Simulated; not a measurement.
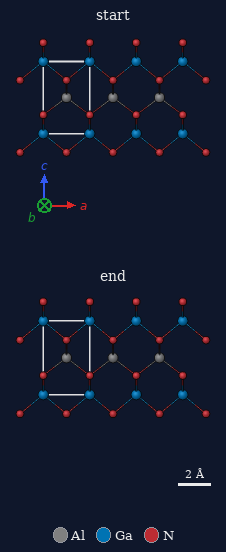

The structure of a crystal of AlGaN₂ (set up in P-4m2) before (top) and after (bottom) a relaxation, at one scale.

A ball-and-stick model of the cell of the calculation, repeated 3 × 1 × 1 with one cell outlined, seen along the b axis.

Case: biaxial strain in the a-b plane of -6.0 %; c and atoms relaxed.

Computed with DFT r2SCAN, scalar-relativistic, plane waves, PAW. Set-up: plane-wave cutoff 500 eV; k-point mesh 8 × 8 × 6; occupations gaussian; smearing width 0.02 eV; no spin polarisation; cell relaxed at fixed a, b, gamma; force threshold 0.008 eV/Å; at most 40 steps.

### What changed between the two?

The energy falls by 6.5 meV per atom in 3 accepted moves (4 points after the start). Largest force component: 0.0098 eV/Å at the start, 0.00044 eV/Å at the end. Pressure: 20.82 GPa at the start and 14.59 GPa at the end. At 1 point the geometry stayed and the basis and grid were re-selected for the new cell (energy shift of 0.1 meV per atom at most each time). No atom moves by more than 0.005 Å relative to the cell. Cell: a = b unchanged at 2.950 Å, c 4.582 → 4.681 Å (+2.2 %). Volume +2.2 %. Some distances before and after: Ga–N 1.896 → 1.911 Å, Al–N 1.840 → 1.855 Å. The space group stays P-4m2 (No. 115).

Run time: the r2SCAN cell relaxation behind this (4 atoms in its input) took 1.7 min of wall time on one thread of Intel Xeon at 2.5 GHz (Skylake/Cascade Lake), with a peak memory of 0.49 GiB. Command: `dft run input.yaml --threads 1 --pin off --max-ram 2560MiB --backend cpu --events-out ev --progress --plain --runs-dir out`. The host was shared, so the time is rough. The program was a development build.
